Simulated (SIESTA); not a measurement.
# MoS₂: 7 runs along one coordinate

System: MoS₂ (6 atoms in the cell).
Method: Kohn-Sham DFT of a periodic cell, PBEsol, PseudoDojo 0.4 standard, converted to PSML, no spin polarisation (SIESTA 5.4.2).

The 7 runs differ only in the geometry, by an even scaling of the cell at fixed fractional positions. The structure derives from an entry of the Crystallography Open Database.

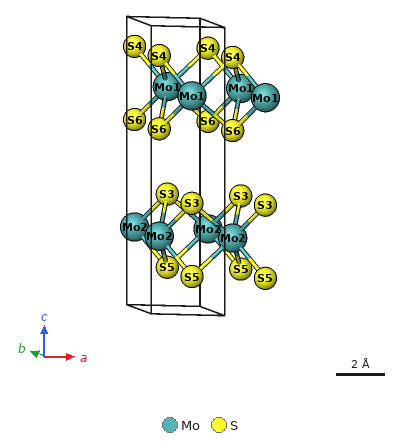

Figure 1. The structure of run 4 (ball-and-stick view of the cell of the calculation, repeated 2 × 2 × 1, seen slightly off an axis; atoms are numbered from 1 in the order of the input). An atom can appear more than once, as a periodic image.

### Input of run 4
```
SystemName                      MoS2
SystemLabel                     MoS2
NumberOfSpecies                 2
NumberOfAtoms                   6
%block ChemicalSpeciesLabel
  1  42 Mo
  2  16 S
%endblock ChemicalSpeciesLabel

LatticeConstant                 1.0 Ang
%block LatticeVectors
     3.1690000000     0.0000000000     0.0000000000
    -1.5845000000     2.7444345046     0.0000000000
     0.0000000000     0.0000000000    12.3240000000
%endblock LatticeVectors
AtomicCoordinatesFormat         Fractional
%block AtomicCoordinatesAndAtomicSpecies
     0.6666666667     0.3333333333     0.7500000000  1  Mo
     0.3333333333     0.6666666667     0.2500000000  1  Mo
     0.6666666667     0.3333333333     0.3770000000  2  S
     0.3333333333     0.6666666667     0.8770000000  2  S
     0.6666666667     0.3333333333     0.1230000000  2  S
     0.3333333333     0.6666666667     0.6230000000  2  S
%endblock AtomicCoordinatesAndAtomicSpecies

%block kgrid.MonkhorstPack
    8   0   0  0.0
    0   8   0  0.0
    0   0   2  0.0
%endblock kgrid.MonkhorstPack
XC.Functional                   GGA
XC.Authors                      PBEsol
PAO.BasisSize                   DZP
PAO.EnergyShift                 0.003 Ry
Mesh.Cutoff                     800 Ry
OccupationFunction              FD
ElectronicTemperature           0.05 eV
MaxSCFIterations                120
SCF.MustConverge                false
SCF.Mixer.Method                Pulay
SCF.Mixer.Weight                0.25
SCF.Mixer.History               8
SCF.DM.Tolerance                5.0e-05
SCF.H.Tolerance                 1.0e-03 eV
WriteForces                     true
Charge.Mulliken                 end
%block PAO.Basis
  Mo 5
  n=4 0 2
    3.234 0.000
  n=5 0 2
    8.897 0.000
  n=4 1 2
    3.729 0.000
  n=5 1 1
    8.897
  n=4 2 2
    6.735 0.000
%endblock PAO.Basis
```

Command:
```bash
siesta MoS2.fdf > MoS2.out 2>&1
```

Run 6 differs from it as follows:
```diff
-     3.1690000000     0.0000000000     0.0000000000
-    -1.5845000000     2.7444345046     0.0000000000
-     0.0000000000     0.0000000000    12.3240000000
+     3.2107021507     0.0000000000     0.0000000000
+    -1.6053510754     2.7805496265     0.0000000000
+     0.0000000000     0.0000000000    12.4861764927
```

### Results, with one run withheld

```tsv
run	volume per atom (Å³)	free energy per atom, from the lowest run given (meV)	pressure (GPa)	gap on the mesh (eV)
1	16.792	33.50	10.77	0.95
2	17.149	14.06	6.73	0.96
3	17.507	3.17	3.10	0.98
4	17.864	0.00	−0.17	0.99
5	18.221	3.73	−3.10	1.00
6	18.578	?	?	?
7	18.936	29.09	−8.08	1.01
```

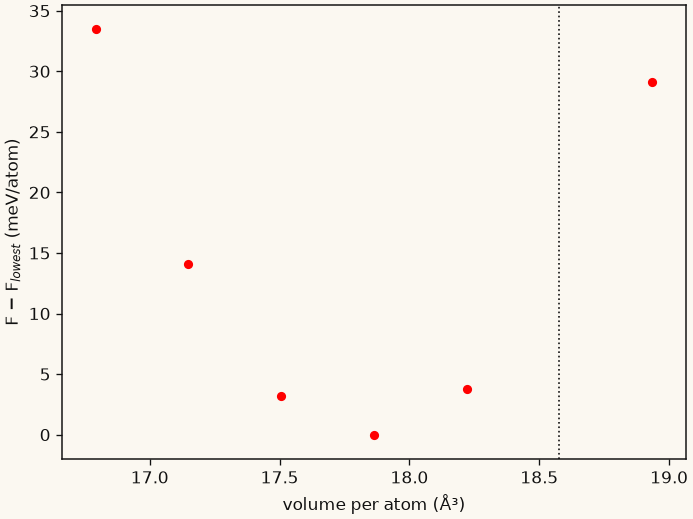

Figure 2. Free energy per atom of the runs given; the dotted line marks run 6.

Estimate the energy of run 6 from the others.

A cubic polynomial in V^(−2/3) (the Birch–Murnaghan form), fitted to the 6 runs given, misses them by at most 0.01 meV per atom. With x = V^(−2/3) − 0.14712 Å⁻², it reads F = 0.40312 + 1219.3 x + 9.0974e+05 x² + 1.4463e+06 x³ (meV per atom). At run 6 it gives 13.62 meV per atom, and the run itself gives 13.61. The slope of the fit gives a pressure −dF/dV of −5.73 GPa there, and the run prints −5.73 GPa. The fit has its minimum at 17.843 Å³ per atom, where V d²F/dV² gives 155 GPa. Cell shape and fractional positions are held, so this is the stiffness under even scaling; the relaxed bulk modulus wasn't computed and can be far lower in a crystal of layers, chains or molecules like this one. The gap on the mesh goes, without turning, from 0.95 eV in run 1 to 1.01 eV in run 7; run 6 has 1.01 eV. These are gaps of this functional on this mesh, which can miss the band edges; they aren't the measured gap.

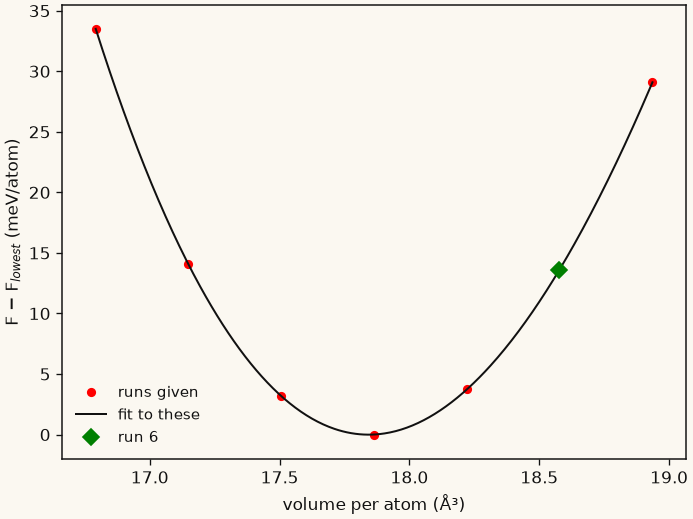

Figure 3. The fit and the withheld run.

### Some lines of the output (run 6)
```
[...]
outcell: Cell volume (Ang**3)        :    111.4705
stepf: Fermi-Dirac step function
siesta: Etot    =     -5009.548971
siesta: FreeEng =     -5009.548976
        iscf     Eharris(eV)        E_KS(eV)     FreeEng(eV)     dDmax    Ef(eV) dHmax(eV)
siesta: E_KS(eV) =            -5027.7962
siesta: E_KS - E_eggbox =     -5027.7962
siesta: Etot    =     -5027.796155
siesta: FreeEng =     -5027.796158
siesta:         Fermi =      -4.596302
siesta: Cell volume =        111.470549 Ang**3
    Orbital volume contribution        =           5.618158 eV
```

Notes: Points of doubt noted for this run: mulliken charges mean little with such far-reaching orbitals. With a small basis of atomic orbitals these values can differ much from converged plane-wave results.

Run times: 7 timed runs behind this (PBEsol single point; inputs of 6 atoms) needed 90 s to 1.7 min of wall time each (median 1.7 min), on one thread of Arm Neoverse V2. The hosts were shared with other jobs.
